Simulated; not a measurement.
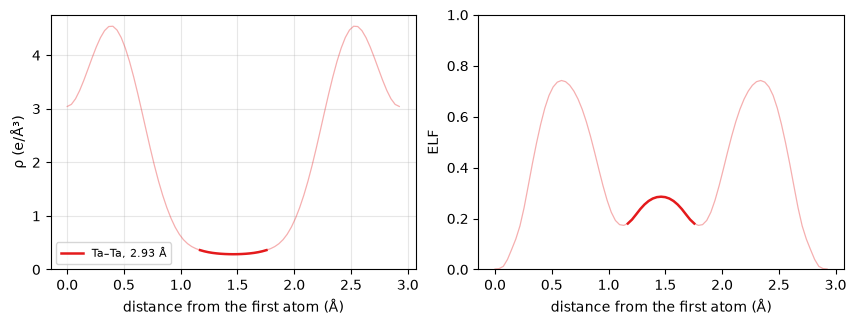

Figure. Ta. Valence pseudo-density and ELF along straight lines between neighbouring atoms. Thin, pale parts lie inside the atomic spheres.

Space group Fm-3m; a cell that goes back to a database of computed crystals (as listed there, or changed since), not necessarily the ambient phase; computed pressure about 11 GPa in this cell; computed without spin polarisation.

Computed with an electronic-structure code, DFT, r2SCAN, PAW with the program's default frozen-core files, scalar-relativistic.

The density is the valence pseudo-density of a PAW calculation; it isn't the true density close to the nuclei.

Input

```
crystal:
  lattice:
    - [0.0, 2.0683763549, 2.0683763549]
    - [2.0683763549, 0.0, 2.0683763549]
    - [2.0683763549, 2.0683763549, 0.0]
  atoms:
    - { symbol: Ta, position: [0.0, 0.0, 0.0] }
kpoints:
  mp_grid: { grid: [14, 14, 14] }
scf:
  occupations: { method: fermi_dirac, width: 0.08 }
hamiltonian:
  xc: r2scan
  pseudopotentials: { kind: paw }
output:
  forces: true
  stress: true
  eigenvalues: true
  efg: { contact_densities: true }
  write_density: true
  write_potential: true
  elf: true
  volumetric_format: npy
```

Command:

```sh
dft run input.yaml --threads 1 --pin off --max-ram 2048MiB --backend cpu --events-out ev --progress --plain --runs-dir out
```

Below, planes, directions and counts refer to the conventional cell (a = 4.14 Å, b = 4.14 Å, c = 4.14 Å, α = 90.00°, β = 90.00°, γ = 90.00°).

> What can be read from the curves?

Ta–Ta (2.93 Å): the density is about 0.29 e/Å³ at the midpoint; the ELF is about 0.30 at the midpoint; no localised pair shows between them.

The run behind this needed 6.1 s of wall time on one thread (processor not recorded). The program was a development build.
